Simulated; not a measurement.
CoCl₂: single-point calculation (part 2 of 2)

The same run, continued: CoCl₂ (R-3m, 6 atoms in the cell); DFT PBE, spin-orbit coupling, plane waves, PAW; cutoff 420 eV, 6×6×3 k-mesh, Gaussian smearing of 0.05 eV. The structure derives from an entry of the Crystallography Open Database. It belongs to a series of runs on one base structure; here: canted directions held.

Geometry of the input (Å; fractional positions):
```
1.7720  1.0231  5.8100
-1.7720  1.0231  5.8100
0.0000  -4.0923  11.6200
Co 0.0000  0.0000  0.0000
Cl 0.2500  0.2500  0.1250
Cl 0.7500  0.7500  0.3750
Co -0.0000  -0.0000  0.5000
Cl 0.2500  0.2500  0.6250
Cl 0.7500  0.7500  0.8750
```

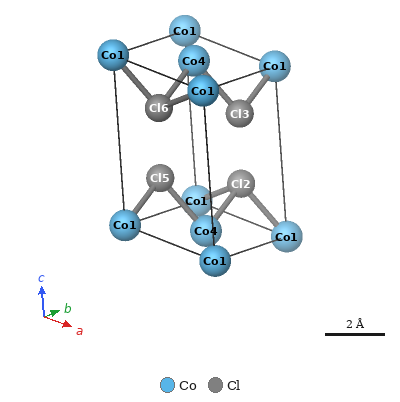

The structure as given in the input (ball-and-stick view of the reduced cell, seen slightly off an axis; atoms are numbered from 1 in the order of the input).

### What the program printed, continued
```
SCF iter   1: F=-14373.180827 eV  HF=-14601.183259 eV  |F-HF|=2.28e2  |Δ(HF+E_count)|=         —  Δρ=4.33e-1  dr2=2.47e2  dr2_m=2.80e1  ethr=3.10e-3  |M|=1.10e0 ∫|m|=1.19e0 μB  |m|>n=0.0e0 m-floor=0.0e0 τ_xc=3.3e-3 mc-row=0.0e0  β_m=0.30  ⟨swp⟩=9.3  Hψ=22176  notcnv=0  defer=44
preconditioner: auto → Kerker (q_TF=auto, 2.423 Å⁻¹)  [metal: Δε(μ)=0.014 eV  Ē_g=9.607 eV  σ=0.050 eV  W_gap=0.15  n_scr=32 (ndim 8)  ℏωp=22.4 eV  f_vac=0.043  D(μ)=7.80/eV (n_scr^D=76)]
spin=Noncollinear: Kerker preconditioning applied to the charge; magnetization (m_x, m_y, m_z) channels mix plain (no charge-response kernel on spin).
SCF iter   2: F=-14562.617549 eV  HF=-14577.075244 eV  |F-HF|=1.45e1  |Δ(HF+E_count)|=    2.41e1  Δρ=1.63e-1  dr2=1.35e1  dr2_m=1.75e0  ethr=3.10e-3  |M|=5.78e0 ∫|m|=5.96e0 μB  |m|>n=0.0e0 m-floor=0.0e0 τ_xc=1.5e-2 mc-row=0.0e0  β_m=0.27  ⟨swp⟩=4.0  Hψ=11201  notcnv=0  defer=332
SCF iter   3: F=-14571.593940 eV  HF=-14574.069535 eV  |F-HF|=2.48e0  |Δ(HF+E_count)|=    3.01e0  Δρ=6.16e-2  dr2=3.23e0  dr2_m=6.47e-1  ethr=3.10e-3  |M|=5.71e0 ∫|m|=5.89e0 μB  |m|>n=0.0e0 m-floor=0.0e0 τ_xc=1.9e-2 mc-row=0.0e0  β_m=0.60  ⟨swp⟩=3.0  Hψ=8955  notcnv=0  defer=448
SCF iter   4: F=-14572.941153 eV  HF=-14573.849457 eV  |F-HF|=9.08e-1  |Δ(HF+E_count)|=   2.20e-1  Δρ=3.21e-2  dr2=1.41e0  dr2_m=2.50e-1  ethr=3.10e-3  |M|=5.81e0 ∫|m|=6.00e0 μB  |m|>n=0.0e0 m-floor=0.0e0 τ_xc=2.3e-2 mc-row=0.0e0  β_m=0.67  ⟨swp⟩=2.0  Hψ=8624  notcnv=0  defer=448
SCF iter   5: F=-14531.694772 eV  HF=-14575.557503 eV  |F-HF|=4.39e1  |Δ(HF+E_count)|=    1.71e0  Δρ=1.97e-1  dr2=4.88e1  dr2_m=8.75e0  ethr=2.28e-3  |M|=5.78e0 ∫|m|=6.06e0 μB  |m|>n=0.0e0 m-floor=0.0e0 τ_xc=2.7e-2 mc-row=0.0e0  β_m=0.39  ⟨swp⟩=3.0  Hψ=7770  notcnv=0  defer=448  recentre
SCF iter   6: F=-14573.805794 eV  HF=-14573.887625 eV  |F-HF|=8.18e-2  |Δ(HF+E_count)|=    1.67e0  Δρ=1.62e-2  dr2=3.04e-1  dr2_m=4.86e-2  ethr=2.28e-3  |M|=5.76e0 ∫|m|=6.03e0 μB  |m|>n=0.0e0 m-floor=0.0e0 τ_xc=2.6e-2 mc-row=0.0e0  β_m=0.47  ⟨swp⟩=2.6  Hψ=7110  notcnv=0  defer=392
SCF iter   7: F=-14573.896788 eV  HF=-14573.911664 eV  |F-HF|=1.49e-2  |Δ(HF+E_count)|=   2.40e-2  Δρ=1.11e-2  dr2=1.35e-1  dr2_m=2.71e-2  ethr=4.90e-4  |M|=5.78e0 ∫|m|=6.04e0 μB  |m|>n=0.0e0 m-floor=0.0e0 τ_xc=2.9e-2 mc-row=0.0e0  β_m=0.70  ⟨swp⟩=2.0  Hψ=4870  notcnv=0  defer=416
SCF iter   8: F=-14573.942332 eV  HF=-14573.965116 eV  |F-HF|=2.28e-2  |Δ(HF+E_count)|=   5.35e-2  Δρ=9.64e-3  dr2=6.38e-2  dr2_m=4.74e-2  ethr=2.17e-4  |M|=5.75e0 ∫|m|=6.03e0 μB  |m|>n=0.0e0 m-floor=0.0e0 τ_xc=3.3e-2 mc-row=0.0e0  β_m=0.62  ⟨swp⟩=2.1  Hψ=7803  notcnv=0  defer=428
SCF iter   9: F=-14573.940508 eV  HF=-14573.965842 eV  |F-HF|=2.53e-2  |Δ(HF+E_count)|=   7.26e-4  Δρ=6.88e-3  dr2=4.61e-2  dr2_m=5.89e-3  ethr=1.03e-4  |M|=5.77e0 ∫|m|=6.03e0 μB  |m|>n=0.0e0 m-floor=0.0e0 τ_xc=3.3e-2 mc-row=0.0e0  β_m=0.81  ⟨swp⟩=2.0  Hψ=5124  notcnv=0  defer=428
SCF iter  10: F=-14573.964205 eV  HF=-14573.967544 eV  |F-HF|=3.34e-3  |Δ(HF+E_count)|=   1.70e-3  Δρ=4.32e-3  dr2=7.92e-3  dr2_m=5.98e-3  ethr=7.43e-5  |M|=5.78e0 ∫|m|=6.03e0 μB  |m|>n=0.0e0 m-floor=0.0e0 τ_xc=3.3e-2 mc-row=0.0e0  β_m=0.67  ⟨swp⟩=2.1  Hψ=5541  notcnv=0  defer=428
SCF iter  11: F=-14573.964591 eV  HF=-14573.968219 eV  |F-HF|=3.63e-3  |Δ(HF+E_count)|=   6.75e-4  Δρ=2.57e-3  dr2=5.26e-3  dr2_m=1.97e-3  ethr=1.28e-5  |M|=5.77e0 ∫|m|=6.03e0 μB  |m|>n=0.0e0 m-floor=0.0e0 τ_xc=3.4e-2 mc-row=0.0e0  β_m=0.53  ⟨swp⟩=2.0  Hψ=6272  notcnv=0  defer=428
SCF iter  12: F=-14573.967137 eV  HF=-14573.967349 eV  |F-HF|=2.12e-4  |Δ(HF+E_count)|=   8.70e-4  Δρ=9.67e-4  dr2=1.07e-3  dr2_m=2.36e-4  ethr=8.48e-6  |M|=5.77e0 ∫|m|=6.03e0 μB  |m|>n=0.0e0 m-floor=0.0e0 τ_xc=3.4e-2 mc-row=0.0e0  β_m=0.71  ⟨swp⟩=2.0  Hψ=6174  notcnv=0  defer=428
SCF iter  13: F=-14573.967872 eV  HF=-14573.967718 eV  |F-HF|=1.54e-4  |Δ(HF+E_count)|=   3.69e-4  Δρ=3.38e-4  dr2=1.30e-4  dr2_m=2.21e-5  ethr=1.73e-6  |M|=5.77e0 ∫|m|=6.03e0 μB  |m|>n=0.0e0 m-floor=0.0e0 τ_xc=3.4e-2 mc-row=0.0e0  β_m=0.85  ⟨swp⟩=2.0  Hψ=5038  notcnv=0  defer=428
SCF iter  14: F=-14573.967579 eV  HF=-14573.967915 eV  |F-HF|=3.36e-4  |Δ(HF+E_count)|=   1.96e-4  Δρ=6.30e-4  dr2=4.25e-4  dr2_m=4.41e-5  ethr=2.10e-7  |M|=5.77e0 ∫|m|=6.03e0 μB  |m|>n=0.0e0 m-floor=0.0e0 τ_xc=3.4e-2 mc-row=0.0e0  β_m=0.75  ⟨swp⟩=2.0  Hψ=7300  notcnv=0  defer=428  recentre
SCF iter  15: F=-14573.967868 eV  HF=-14573.967943 eV  |F-HF|=7.46e-5  |Δ(HF+E_count)|=   2.81e-5  Δρ=3.38e-4  dr2=9.91e-5  dr2_m=1.92e-5  ethr=2.10e-7  |M|=5.77e0 ∫|m|=6.03e0 μB  |m|>n=0.0e0 m-floor=0.0e0 τ_xc=3.4e-2 mc-row=0.0e0  β_m=0.76  ⟨swp⟩=2.0  Hψ=6948  notcnv=0  defer=428
SCF iter  16: F=-14573.967952 eV  HF=-14573.967951 eV  |F-HF|=4.23e-7  |Δ(HF+E_count)|=   8.39e-6  Δρ=1.13e-4  dr2=6.49e-6  dr2_m=3.26e-6  ethr=1.60e-7  |M|=5.77e0 ∫|m|=6.03e0 μB  |m|>n=0.0e0 m-floor=0.0e0 τ_xc=3.4e-2 mc-row=0.0e0  β_m=0.88  ⟨swp⟩=2.1  Hψ=5217  notcnv=0  defer=432
SCF iter  17: F=-14573.967959 eV  HF=-14573.967961 eV  |F-HF|=2.11e-6  |Δ(HF+E_count)|=   9.95e-6  Δρ=1.05e-4  dr2=7.70e-6  dr2_m=5.09e-6  ethr=1.05e-8  |M|=5.77e0 ∫|m|=6.03e0 μB  |m|>n=0.0e0 m-floor=0.0e0 τ_xc=3.4e-2 mc-row=0.0e0  β_m=0.88  ⟨swp⟩=2.0  Hψ=7300  notcnv=0  defer=432
SCF iter  18: F=-14573.967974 eV  HF=-14573.967972 eV  |F-HF|=2.24e-6  |Δ(HF+E_count)|=   1.03e-5  Δρ=1.45e-4  dr2=2.43e-6  dr2_m=8.97e-6  ethr=1.05e-8  |M|=5.77e0 ∫|m|=6.03e0 μB  |m|>n=0.0e0 m-floor=0.0e0 τ_xc=3.4e-2 mc-row=0.0e0  β_m=0.75  ⟨swp⟩=2.0  Hψ=7300  notcnv=0  defer=432
SCF iter  19: F=-14573.967974 eV  HF=-14573.967972 eV  |F-HF|=1.38e-6  |Δ(HF+E_count)|=   6.18e-7  Δρ=7.43e-5  dr2=2.72e-6  dr2_m=2.04e-6  ethr=3.91e-9  |M|=5.77e0 ∫|m|=6.03e0 μB  |m|>n=0.0e0 m-floor=0.0e0 τ_xc=3.4e-2 mc-row=0.0e0  β_m=0.80  ⟨swp⟩=2.0  Hψ=7300  notcnv=0  defer=432
SCF iter  20: F=-14573.967977 eV  HF=-14573.967976 eV  |F-HF|=4.08e-7  |Δ(HF+E_count)|=   4.17e-6  Δρ=7.71e-5  dr2=1.64e-6  dr2_m=1.84e-6  ethr=3.91e-9  |M|=5.77e0 ∫|m|=6.03e0 μB  |m|>n=0.0e0 m-floor=0.0e0 τ_xc=3.4e-2 mc-row=0.0e0  β_m=0.71  ⟨swp⟩=2.0  Hψ=7280  notcnv=0  defer=432
SCF iter  21: F=-14573.967977 eV  HF=-14573.967977 eV  |F-HF|=4.18e-8  |Δ(HF+E_count)|=   6.44e-7  Δρ=2.45e-5  dr2=5.02e-7  dr2_m=7.62e-8  ethr=2.65e-9  |M|=5.77e0 ∫|m|=6.03e0 μB  |m|>n=0.0e0 m-floor=0.0e0 τ_xc=3.4e-2 mc-row=0.0e0  β_m=0.85  ⟨swp⟩=2.0  Hψ=7280  notcnv=0  defer=432
SCF iter  22: F=-14573.967976 eV  HF=-14573.967977 eV  |F-HF|=9.14e-7  |Δ(HF+E_count)|=   2.56e-7  Δρ=3.63e-5  dr2=1.08e-6  dr2_m=1.52e-7  ethr=8.10e-10  |M|=5.77e0 ∫|m|=6.03e0 μB  |m|>n=0.0e0 m-floor=0.0e0 τ_xc=3.4e-2 mc-row=0.0e0  β_m=0.75  ⟨swp⟩=2.0  Hψ=7280  notcnv=0  defer=432
SCF iter  23: F=-14573.967977 eV  HF=-14573.967977 eV  |F-HF|=8.84e-8  |Δ(HF+E_count)|=   2.45e-8  Δρ=1.45e-5  dr2=1.65e-7  dr2_m=4.45e-8  ethr=8.10e-10  |M|=5.77e0 ∫|m|=6.03e0 μB  |m|>n=0.0e0 m-floor=0.0e0 τ_xc=3.4e-2 mc-row=0.0e0  β_m=0.87  ⟨swp⟩=2.0  Hψ=5598  notcnv=0  defer=432
SCF iter  24: F=-14573.967977 eV  HF=-14573.967977 eV  |F-HF|=1.94e-7  |Δ(HF+E_count)|=   1.04e-7  Δρ=1.53e-5  dr2=2.20e-7  dr2_m=3.74e-8  ethr=1.61e-10  |M|=5.77e0 ∫|m|=6.03e0 μB  |m|>n=0.0e0 m-floor=0.0e0 τ_xc=3.4e-2 mc-row=0.0e0  β_m=0.93  ⟨swp⟩=18.1  Hψ=31659  notcnv=0
SCF iter  25: F=-14573.967977 eV  HF=-14573.967977 eV  |F-HF|=1.67e-8  |Δ(HF+E_count)|=   7.24e-9  Δρ=1.05e-5  dr2=3.08e-8  dr2_m=3.64e-8  ethr=1.61e-10  |M|=5.77e0 ∫|m|=6.03e0 μB  |m|>n=0.0e0 m-floor=0.0e0 τ_xc=3.4e-2 mc-row=0.0e0  ⟨swp⟩=6.9  Hψ=24956  notcnv=0
SCF 1 converged in 25 iterations: F = -14573.967977 eV  dr2 = 3.08e-8
  greatest PAW one-centre occupation: 1.001 electrons in one spin orbital (limit 2), on the Co atom at site 3 (counted from 0), in its partial waves of l = 1
SCF converged after 25 iterations
Stability not checked: this state was not tested for a lower state beside it, because a magnetisation constraint still acts at the end of the SCF (magnetization_constraint; see scf.lower_state_search)
Magnetization: |M| = 5.7704 μB,  M = (+1.4936, +0.0000, +5.5738) μB
Absolute magnetization: 6.0269 μB (∫|m|, with the PAW one-centre terms)
  site 0: m = (+0.0021, +0.0001, +2.5296) μB, |m| = 2.5296 μB  (R = 1.04 Å)
  site 1: m = (+0.0289, -0.0000, +0.1640) μB, |m| = 0.1666 μB  (R = 1.04 Å)
  site 2: m = (+0.0570, -0.0000, +0.1565) μB, |m| = 0.1666 μB  (R = 1.04 Å)
  site 3: m = (+1.2633, -0.0000, +2.1924) μB, |m| = 2.5303 μB  (R = 1.04 Å)
  site 4: m = (+0.0570, -0.0000, +0.1565) μB, |m| = 0.1666 μB  (R = 1.04 Å)
  site 5: m = (+0.0289, -0.0000, +0.1640) μB, |m| = 0.1666 μB  (R = 1.04 Å)
--- Magnetisation constraints (ε_frz = 1.0e-4 eV) ---
  site  kind           target                            achieved (μB)             |Δ|max (μB)  g (eV/μB)                    λ_eff  esc  ok   flags
  0     per_site_axis  ê (+0.000, +0.000, +1.000) ≥0.00  (+0.002, +0.000, +2.530)  2.08e-3      (+4.2e-3, +1.6e-4, +0.0e0)   1.000  0    yes
  3     per_site_axis  ê (+0.500, +0.000, +0.866) ≥0.00  (+1.263, -0.000, +2.192)  1.91e-3      (-3.8e-3, -2.8e-5, +2.2e-3)  1.000  0    yes
Free energy (F): -14573.967977 eV
Harris-Foulkes:  -14573.967977 eV  (|F-HF|=1.67e-8)
Internal energy: -14573.967977 eV  (E = F + TS)
E sigma→0 (E₀):  -14573.967977 eV
Fermi energy:    5.410249 eV
--- Per-component energies (eV) ---
  E_band       = -974.685318
  E_kinetic    = 1523.504060
  E_local      = -10471.171330  (includes V_loc(G=0)·N_el)
  E_nonlocal   = 1045.098941
  E_hartree    = 4392.782398
  E_xc         = -735.230443
  E_vxc        = -883.257515  (∫ρ·V_xc dr)
  E_paw        = -5675.685449  (= ΣΔE_a)
  E_vpaw       = -974.410852  (= ΣTr[D̂ρ^β])
  E_aug_tail   = 0.000512  (compensation charges beyond the density's cutoff)
  E_constr_dc  = 0.000018  (∫m·b dr)
  E_ewald      = -4653.266666
  E_smearing   = -0.000000  (= −TS)
  E_closure    = 0.000000  (closes the sum)
  E_penalty    = 0.000009  (constraint; not in F)
  Σ components = -14573.967977   (vs F -14573.967977, Δ=0.00e0)
--- Forces (eV/Å), atoms counted from 1 ---
  atom   1  Co     0.00000000     0.00000000     0.00000000
  atom   2  Cl    -0.00073504     0.00120825     0.98790692
  atom   3  Cl    -0.00127910    -0.00090644    -0.98800628
  atom   4  Co     0.00000000     0.00000000     0.00000000
  atom   5  Cl     0.00127910     0.00090644     0.98800628
  atom   6  Cl     0.00073504    -0.00120825    -0.98790692
  max |Σ_I F_I| component: 2.17e-19 eV/Å
--- Stress (GPa, compression-positive) ---
       -2.420123      -0.005053      -0.001930
       -0.005054      -2.372861      -0.007906
       -0.002529      -0.007882      -4.288579
  P = ⅓ Tr σ = -3.0272 GPa (-30.272 kbar)
--- Band table (eV; the first three rows and the last of 56) ---
  k-point 0: bands = ["-91.2927", "-91.2925", "-88.2503", "-88.2497", "-55.4348", "-55.3021", "-55.1798", "-55.0028", "-53.7763", "-53.7187", "-51.9177", "-51.9020", "-51.5449", "-51.4944", "-50.9323", "-50.9116", "-10.3463", "-10.1449", "-9.5171", "-9.4531", "-9.4390", "-9.3091", "-9.2315", "-9.2304", "-0.2481", "0.0443", "0.1332", "0.3271", "0.8413", "1.0108", "1.0604", "1.1913", "1.1941", "1.2149", "2.0257", "2.0937", "2.2102", "2.2902", "2.3185", "2.4155", "2.5152", "2.5543", "2.6220", "2.8002", "3.1917", "3.2028", "3.3749", "3.4695", "3.4981", "3.5247", "3.5818", "3.7054", "3.7668", "3.7891", "4.1872", "4.4477", "4.6212", "4.6388", "4.6728", "4.6983", "4.7192", "5.2058", "5.5894", "5.7437", "6.6249", "6.7892", "6.8083", "6.8189", "8.8759", "9.2414", "10.3260", "10.8936", "10.9669", "11.1726", "11.9022", "12.1064"]
  k-point 1: bands = ["-91.2926", "-91.2925", "-88.2503", "-88.2497", "-55.4348", "-55.3021", "-55.1798", "-55.0028", "-53.7762", "-53.7187", "-51.9177", "-51.9020", "-51.5450", "-51.4944", "-50.9322", "-50.9117", "-10.1764", "-9.9741", "-9.7793", "-9.5730", "-9.4625", "-9.3760", "-9.2517", "-9.1587", "0.0327", "0.4012", "0.4999", "0.7786", "0.8138", "0.9987", "1.0502", "1.2177", "1.2319", "1.3241", "1.5209", "2.0415", "2.0634", "2.2669", "2.4005", "2.4935", "2.5009", "2.6138", "2.6345", "2.6434", "2.8492", "2.8983", "2.9333", "3.2339", "3.3474", "3.4829", "3.5085", "3.5603", "3.6109", "3.7598", "4.2502", "4.3697", "4.4675", "4.5154", "4.7260", "4.7308", "4.9099", "5.1395", "5.6773", "5.7586", "6.6385", "6.6766", "6.7256", "6.7329", "9.8204", "10.2177", "10.5116", "11.0496", "11.9172", "11.9970", "12.1548", "12.2212"]
  k-point 2: bands = ["-91.2926", "-91.2925", "-88.2503", "-88.2497", "-55.4348", "-55.3021", "-55.1800", "-55.0031", "-53.7765", "-53.7189", "-51.9179", "-51.9023", "-51.5449", "-51.4945", "-50.9325", "-50.9120", "-10.1763", "-9.9740", "-9.5169", "-9.4633", "-9.3758", "-9.3043", "-9.2515", "-9.1581", "0.0334", "0.2870", "0.4084", "0.5705", "0.7261", "1.0334", "1.1003", "1.1112", "1.2212", "1.4489", "1.7251", "1.7622", "2.0044", "2.0535", "2.0919", "2.1729", "2.3157", "2.4768", "2.5050", "2.6134", "2.6445", "2.6516", "2.8558", "3.2322", "3.3500", "3.4437", "3.4874", "3.5686", "3.7275", "3.7570", "4.1551", "4.3410", "4.3605", "4.5175", "4.7451", "4.9067", "4.9655", "5.1439", "5.6757", "5.7144", "6.5357", "6.6727", "6.7296", "6.7929", "9.8205", "10.2202", "10.6272", "11.1971", "11.9186", "12.1510", "12.7915", "12.9912"]
  k-point 55: bands = ["-91.2927", "-91.2925", "-88.2503", "-88.2497", "-55.4348", "-55.3021", "-55.1798", "-55.0028", "-53.7762", "-53.7187", "-51.9177", "-51.9020", "-51.5449", "-51.4944", "-50.9322", "-50.9117", "-9.9861", "-9.7826", "-9.6912", "-9.6859", "-9.4818", "-9.4800", "-9.4760", "-9.2580", "0.2665", "0.5196", "0.5356", "0.6093", "0.8622", "0.9782", "1.0490", "1.2547", "1.2902", "1.4005", "1.7261", "1.9173", "2.3922", "2.4311", "2.4717", "2.5171", "2.5617", "2.5841", "2.6388", "2.7478", "2.7780", "2.8136", "2.8858", "2.9059", "2.9528", "3.2392", "3.4507", "3.5726", "3.5916", "3.6776", "4.2163", "4.3368", "4.6256", "4.6501", "4.6910", "4.7212", "4.8943", "5.1361", "5.7433", "5.7670", "6.6071", "6.7406", "6.7660", "6.7982", "9.9989", "10.4302", "10.5489", "10.9553", "11.5236", "11.7139", "12.0326", "12.2770"]
--- Löwdin populations: 6 sites ---
  site symbol       q [e]
     0     Co     15.9856
     1     Cl      7.4246
     2     Cl      7.4246
     3     Co     15.9856
     4     Cl      7.4246
     5     Cl      7.4246
  spilling = 0.005327 (of n_electrons = 62.000000)
--- Occupation matrices: 2 shells (Löwdin-built; ε = 2.00e-2, provisional) ---
  Co0 d_3D: site group D3d (-3m); on the run's cell C2h (2/m)
  Co0 d_3D spinor Tr n = 7.4441  λ = 0.106 0.207 0.215 0.962 0.969 0.997 0.997 0.997 0.997 0.999  [z2 1.00 (T2g 1.00) E1/2g(1.00)/E1/2g(1.00) | 2× xy 0.27 (Eg 0.96) E1/2g(0.50)/E1/2g(1.00) | 2× xz 0.27 (T2g 0.96) E1/2g(0.50)/E1/2g(1.00) | 5× z2 0.20 (T2g 0.60) E1/2g(0.60)/E1/2g(1.00)]
  Co3 d_3D: site group D3d (-3m); on the run's cell C2h (2/m)
  Co3 d_3D spinor Tr n = 7.4441  λ = 0.106 0.208 0.214 0.962 0.969 0.997 0.997 0.997 0.997 0.999  [z2 1.00 (T2g 1.00) E1/2g(1.00)/E1/2g(1.00) | 2× xy 0.27 (Eg 0.96) E1/2g(0.50)/E1/2g(1.00) | 2× xz 0.27 (T2g 0.96) E1/2g(0.50)/E1/2g(1.00) | 5× z2 0.20 (T2g 0.60) E1/2g(0.60)/E1/2g(1.00)]
  Tr n, λ and their labels are of the run-group-symmetrised matrices; stabiliser: 2 of 16 elements of G0×{1,Θ} (closed), max defect 1.1e-15 at τ = 4.2e-3
```

### Key numbers

| quantity | value |
| --- | --- |
| outcome | converged |
| space group (tolerance 0.01 Å) | R-3m (166) |
| electrons treated | 62 |
| free energy | −14573.9680 eV |
| Fermi energy | 5.410 eV |
| gap on the k-point mesh | 0.36 eV |
| net moment of the cell | 5.77 μB |
| integrated absolute moment | 6.03 μB |
| pressure | −3.03 GPa |
| largest force (length of the vector) | 0.988 eV/Å |
| hardware | 4 threads of Arm Neoverse V1, 24 GiB of memory available, shared host |
| wall time | 2.6 min (CPU time 10 min) |
| peak memory | 1.5 GiB |

Notes on the run: the SCF threshold is looser than advised for the printed stress. Semilocal DFT without U tends to delocalise the d electrons of such compounds and to underestimate the gap.
